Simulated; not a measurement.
**A series of single points on BN**

System: BN (4 atoms in the cell).
Method: DFT PBE+D3(BJ), scalar-relativistic, plane waves, PAW, no spin polarisation.

The 5 runs differ only in the geometry, by a shift of atoms along one path in a fixed cell. The shift s is measured from run 3: N3 moves along the Cartesian direction (−0.71, −0.71, 0.00), and N4 with it in fixed proportion. The structure derives from an entry of the Crystallography Open Database.

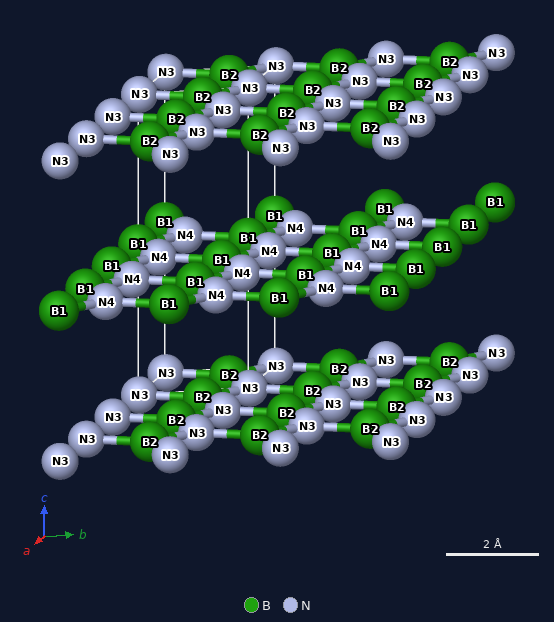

Figure 1. The structure of run 3 (ball-and-stick view of the cell of the calculation, repeated 4 × 3 × 1, seen slightly off an axis; atoms are numbered from 1 in the order of the input).

## Input of run 3
```yaml
crystal:
  lattice:
    - [2.5099983704, 0.0, 0.0]
    - [-1.2549991852, 2.1737223522, 0.0]
    - [0.0, 0.0, 6.69]
  atoms:
    - { symbol: B, position: [0.0, 0.0, 0.5] }
    - { symbol: B, position: [0.3333333333, 0.6666666667, 0.0] }
    - { symbol: "N", position: [0.0222182429, 0.0162648827, 0.0] }
    - { symbol: "N", position: [0.6888849096, 0.349598216, 0.5] }
basis:
  ecutwfc: 420
kpoints:
  mp_grid: { grid: [12, 12, 4] }
hamiltonian:
  xc: pbe
  dispersion: d3bj
scf:
  occupations: { method: gaussian, width: 0.05 }
output:
  forces: true
  stress: true
  eigenvalues: true
```

Lattice vectors (Å) and fractional positions of run 3:
```
   2.509998    0.000000    0.000000
  -1.254999    2.173722    0.000000
   0.000000    0.000000    6.690000
B   0.000000  0.000000  0.500000
B   0.333333  0.666667  0.000000
N   0.022218  0.016265  0.000000
N   0.688885  0.349598  0.500000
```

Run 4 differs from it as follows:
```diff
-    - { symbol: "N", position: [0.0222182429, 0.0162648827, 0.0] }
-    - { symbol: "N", position: [0.6888849096, 0.349598216, 0.5] }
+    - { symbol: "N", position: [-0.0222182429, -0.0162648827, 0.0] }
+    - { symbol: "N", position: [0.6444484237, 0.3170684506, 0.5] }
```

## Results, with one run withheld

| run | shift s of N3 (Å) | free energy per atom, from the lowest run given (meV) | pressure (GPa) | gap on the mesh (eV) | force along the path (eV/Å) |
| --- | --- | --- | --- | --- | --- |
| 1 | −0.1000 | 180.36 | 6.29 | 3.31 | 10.287 |
| 2 | −0.0500 | 70.07 | 2.26 | 3.93 | 7.286 |
| 3 | 0.0000 | 0.00 | −0.30 | 4.13 | 3.854 |
| 4 | 0.1000 | ? | ? | ? | ? |
| 5 | 0.1500 | 85.16 | 2.86 | 3.78 | −9.123 |

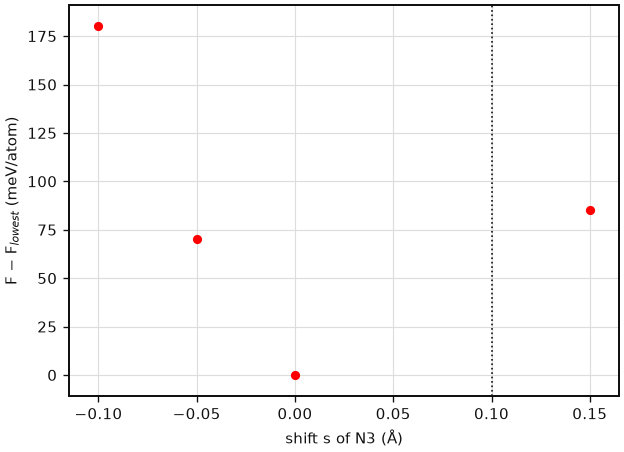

Figure 2. Free energy per atom of the runs given; the dotted line marks run 4.

Estimate the energy of run 4 from the others.

A quadratic polynomial in the coordinate, fitted to the 4 runs given, misses them by at most 2.24 meV per atom. With x = s − 0.0000, it reads F = 1.4931 − 855.86 x + 9417.6 x² (meV per atom). At run 4 it gives 10.08 meV per atom, and the run itself gives 1.86. The slope of the fit gives a force −dF/ds of −4.111 eV/Å along the path (summed over the atoms that move), and the printed forces give −4.301 eV/Å. The fit has its minimum at s = 0.0454 Å. The gap on the mesh lies between 3.31 eV (run 1) and 4.13 eV (run 3); run 4 has 4.05 eV. These are gaps of this functional on this mesh, which can miss the band edges; they aren't the measured gap.

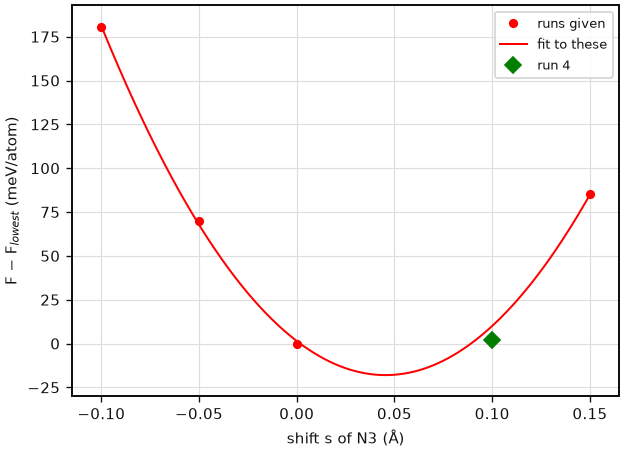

Figure 3. The fit and the withheld run.

## Output, shortened to warnings, some set-up lines, iterations and results (run 4)
```
Basis set: ecut = 420 eV, 713 PW (Γ), exchange–correlation on 36×36×90 points (8 copies of the dense FFT grid, shifted against one another)
Symmetry: 2 space group operations
k-points: 222 of 576 (time reversal used)
Initial density: superposition of atomic densities (neutral atoms: chi_scale 0, normalization atom), corrected by the library's trained network
[...]
SCF iter   1: F=—  HF=-1085.265188 eV  |F-HF|=—  |Δ(HF+E_count)|=         —  Δρ=1.78e-3  dr2=4.15e-4  ethr=1.77e-3  ⟨swp⟩=6.5  Hψ=16244  notcnv=0
SCF iter   2: F=—  HF=-1085.266331 eV  |F-HF|=—  |Δ(HF+E_count)|=   1.14e-3  Δρ=8.55e-4  dr2=7.25e-5  ethr=2.59e-6  ⟨swp⟩=2.1  Hψ=6084  notcnv=0
SCF iter   3: F=—  HF=-1085.266653 eV  |F-HF|=—  |Δ(HF+E_count)|=   3.22e-4  Δρ=4.20e-4  dr2=1.46e-5  ethr=4.53e-7  ⟨swp⟩=2.0  Hψ=4404  notcnv=0
SCF iter   4: F=—  HF=-1085.266766 eV  |F-HF|=—  |Δ(HF+E_count)|=   1.13e-4  Δρ=3.29e-5  dr2=1.29e-7  ethr=9.12e-8  ⟨swp⟩=2.0  Hψ=4394  notcnv=0
SCF iter   5: F=-1085.266767 eV  HF=-1085.266767 eV  |F-HF|=1.96e-8  |Δ(HF+E_count)|=   7.80e-7  Δρ=8.97e-6  dr2=1.81e-8  ethr=8.05e-10  ⟨swp⟩=2.0  Hψ=4429  notcnv=0
SCF iter   6: F=-1085.266767 eV  HF=-1085.266767 eV  |F-HF|=1.32e-9  |Δ(HF+E_count)|=   2.69e-8  Δρ=4.49e-6  dr2=5.93e-9  ethr=1.13e-10  ⟨swp⟩=2.3  Hψ=10406  notcnv=0
SCF 1 converged in 6 iterations: F = -1085.266767 eV  dr2 = 5.93e-9
SCF converged after 6 iterations
Free energy (F): -1085.266767 eV
Harris-Foulkes:  -1085.266767 eV  (|F-HF|=1.32e-9)
Internal energy: -1085.266767 eV  (E = F + TS)
E sigma→0 (E₀):  -1085.266767 eV
Fermi energy:    6.675730 eV
--- Per-component energies (eV) ---
  E_band       = -39.764314
  E_kinetic    = 366.323344
  E_local      = -699.644820  (includes V_loc(G=0)·N_el)
  E_nonlocal   = 115.632010
  E_hartree    = 226.088568
  E_xc         = -184.272158
  E_vxc        = -228.608241  (∫ρ·V_xc dr)
  E_paw        = -413.598637  (= ΣΔE_a)
  E_vpaw       = -45.644513  (= ΣTr[D̂ρ^β])
  E_aug_tail   = 0.000199  (compensation charges beyond the density's cutoff)
  E_ewald      = -495.238141
  E_disp       = -0.557132  (pairwise vdW)
  E_smearing   = -0.000000  (= −TS)
  E_closure    = -0.000000  (closes the sum)
  Σ components = -1085.266767   (vs F -1085.266767, Δ=0.00e0)
--- Forces (eV/Å), atoms counted from 1 ---
  atom   1  B     -1.59747665    -1.44033789     0.00000000
  atom   2  B     -1.60179435    -1.44356230     0.00000000
  atom   3  N      1.60375320     1.44557447     0.00000000
  atom   4  N      1.59551474     1.43832327     0.00000000
  max |Σ_I F_I| component: 3.07e-6 eV/Å
--- Stress (GPa, compression-positive) ---
        3.639237       4.151210       0.000000
        4.151275      -3.919695       0.000000
        0.000000       0.000000      -0.396276
  P = ⅓ Tr σ = -0.2256 GPa (-2.256 kbar)
```

Timing: 5 timed runs behind this (PBE+D3(BJ) single point; inputs of 4 atoms) needed 3.8 to 4.1 s of wall time each (median 4 s), on one thread (processor not recorded). The program was a development build.
